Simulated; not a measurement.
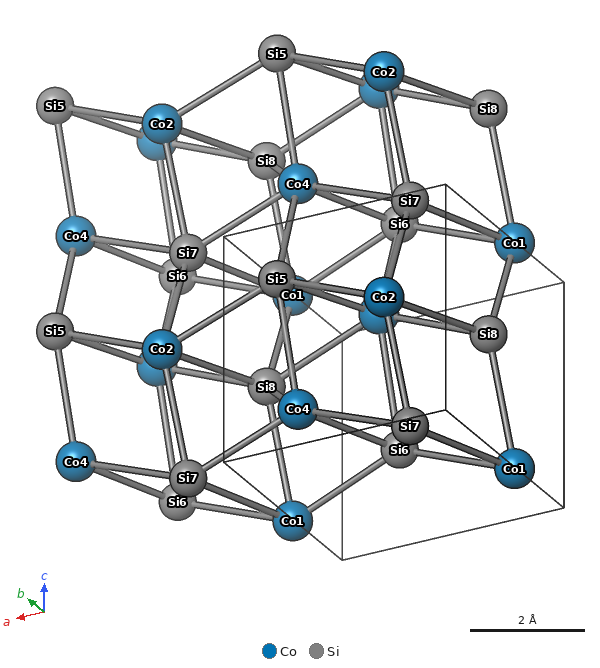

The starting point is a crystal of CoSi (set up in P2_13). The picture is a ball-and-stick view of the cell of the calculation, repeated 2 × 1 × 2 with one cell outlined, seen from a free direction.

These are results of DFT PBE, scalar-relativistic, plane waves, PAW, not measurements. Settings: plane-wave cutoff 420 eV; k-point mesh 8 × 8 × 8; occupations gaussian; smearing width 0.1 eV; no spin polarisation.

Change: The volume is changed by −9.0 %. The atoms are relaxed in that cell.

> What does the calculation give for the changed structure?

The energy rises by 71.9 meV per atom. The pressure goes from 0.0 to 25.8 GPa. Both are metals. The volume changes by −9.0 %, with a = b = c 4.431 → 4.294 Å (−3.1 %). The largest moves relative to the cell, 0.019 Å, are those of Co atoms. Largest moves by element: Co 0.019 Å, Si 0.008 Å. Among the bonded contacts that change: Co–Si 2.432 → 2.340 Å, Co–Si 2.335 → 2.275 Å, Co–Si 2.317 → 2.256 Å. The space group stays P2_13 (No. 198).

Drawn alike, the variant:

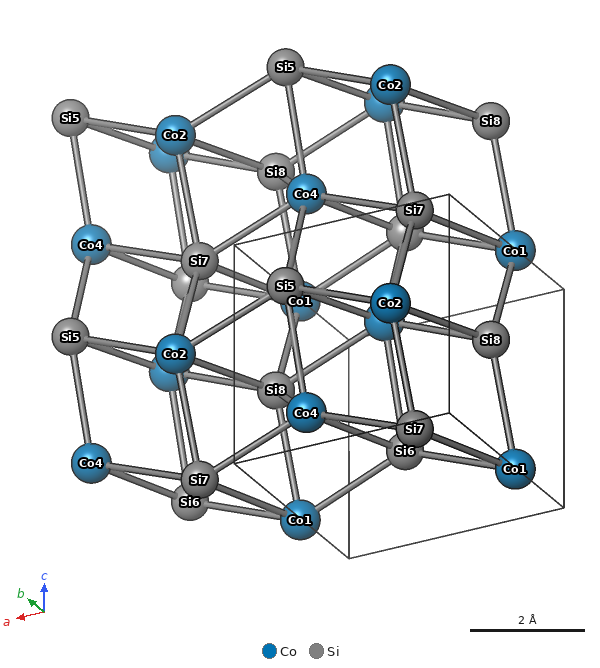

Limits of the set-up: an element that often carries a moment was run without spin polarisation.

Wall times with 8 atoms in the input: PBE relaxation, 30 s on 2 threads of Intel Xeon Platinum 8259CL (Skylake/Cascade Lake); PBE cell relaxation, 45 s on 2 threads of Intel Xeon Platinum 8375C (Ice Lake). The times give a sense of scale, and aren't a controlled comparison. The hosts were shared with other jobs. The program was a development build.
